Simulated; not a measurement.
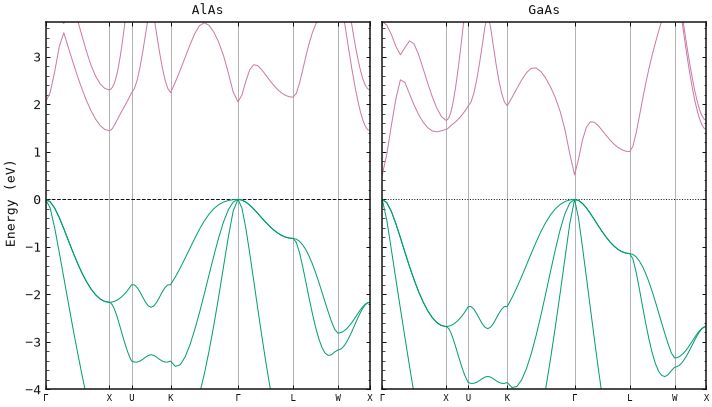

Band structures of two compounds with space group F-43m and 2 atoms in the cell that differ in one element, each in its own cell. Zero is the valence-band top, or the Fermi level for a metal. Method: DFT, PBE, PAW with the program's default frozen-core files, scalar-relativistic, no spin polarisation.

What does putting Ga in place of Al do to the gap?

Gaps along the path: AlAs 1.45 eV (indirect), at 22.7 Å³ per atom; GaAs 0.52 eV (direct), at 22.6 Å³ per atom. Going from Al to the heavier Ga narrows the gap by 0.93 eV.

Of two timed runs behind this, the shorter needed 17 s of wall time and the longer 29 s, on one thread of Arm Neoverse V1 or Intel Xeon 6975P-C (Granite Rapids). Shared hosts; development build.
